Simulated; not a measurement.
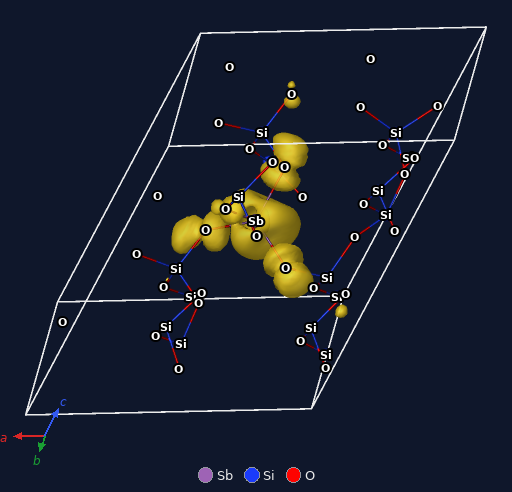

The picture shows: Sb on a silicon site in SiO2 (48-site supercell, relaxed). Density of the Kohn–Sham states between +0.29 and +0.45 eV from the Fermi level (set midway between the highest filled and lowest empty level), scaled to one electron: yellow surface at 0.02 1/Å³, in the supercell (defect at the centre) seen at an oblique angle.

Host space group I-42d; k mesh 2×2×2, Gaussian smearing of 0.05 eV; spin-polarised. The whole host distorts in the relaxation (its database cell isn't a minimum at this level), so more than the defect changes. The Sb atom has relaxed 0.4 Å away from where it was put; distances are from its end position. Periodic copies of the defect are only 9.5 Å apart, so its states may overlap. The defect started at one place with small seeded moments; other sites and spin states weren't tried.

Level of theory: DFT PBE, scalar-relativistic, plane waves, PAW.

In a PAW calculation such maps are meaningful between the atoms, not at the nuclei.

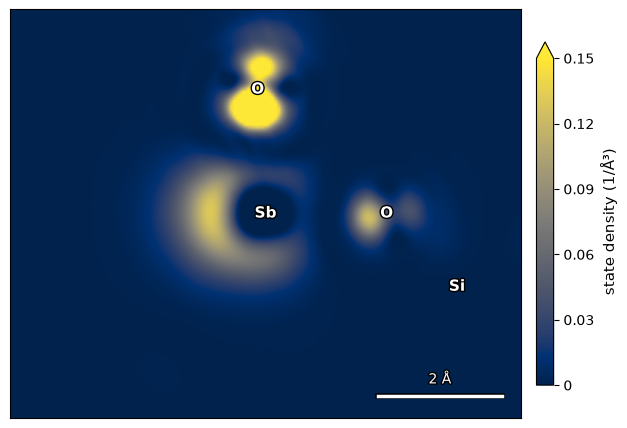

Second picture: a map on a plane through the defect site (centre) and two of its neighbours; periodic copies of the defect may show near the edges.

Describe this state.

The state is localised: over 95 % of it stands above the even share that like atoms far from the site hold, and about 90 % lies on the five atoms within 2.1 Å of the site, out of 48. The largest shares are on the Sb atom at the site (30 %) and three O atoms 2.0 Å from the site (55 % together). Shares are sums over atomic cells sized by the Bader volumes. Projected on a minimal set of atomic orbitals, a measure other than the cells, its character is O 2p (50 %) and Sb 5s (30 %). The window holds 1 spin-orbital, empty, all of one spin. The perfect supercell's gap on this k mesh is 6.0 eV (semilocal functionals narrow gaps, and a coarse mesh can miss the band edges).

Run times: 54 s (state densities), 7.6 s (perfect supercell) and 3.6 min (neutral defect), on 4 threads of Arm Neoverse V1 (shared host).
